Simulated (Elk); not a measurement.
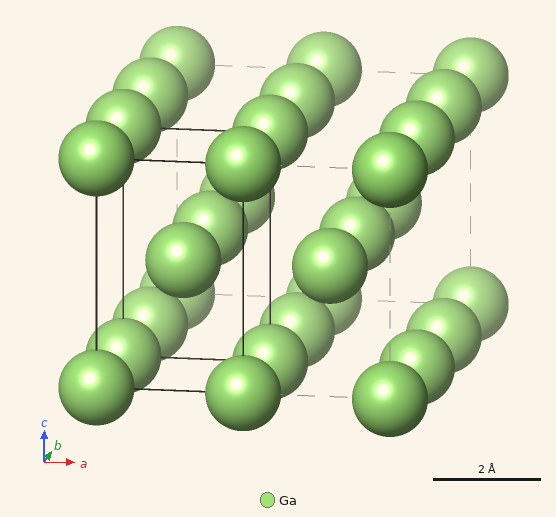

Structure drawing (spheres-only), viewed slightly off an axis. The conventional unit cell (solid box) is repeated to 2×3×1 cells. Cell: a = 2.808 Å, b = 2.808 Å, c = 4.413 Å, α = 90.00°, β = 90.00°, γ = 90.00°.

Describe the arrangement of the atoms.

- The element is gallium.
- Space group: I4/mmm (No. 139). Lattice: body-centred tetragonal.
- The cell holds two atoms.

The initial geometry was a structure as deposited in the Crystallography Open Database. The cell was then strained or its atoms displaced on purpose. Elk was used for an electronic-structure calculation on it.

The Elk run behind this took 49 s of wall time on one thread of Arm Neoverse N1. The command was `OMP_NUM_THREADS=1 elk`. The host was shared, so the time is rough.
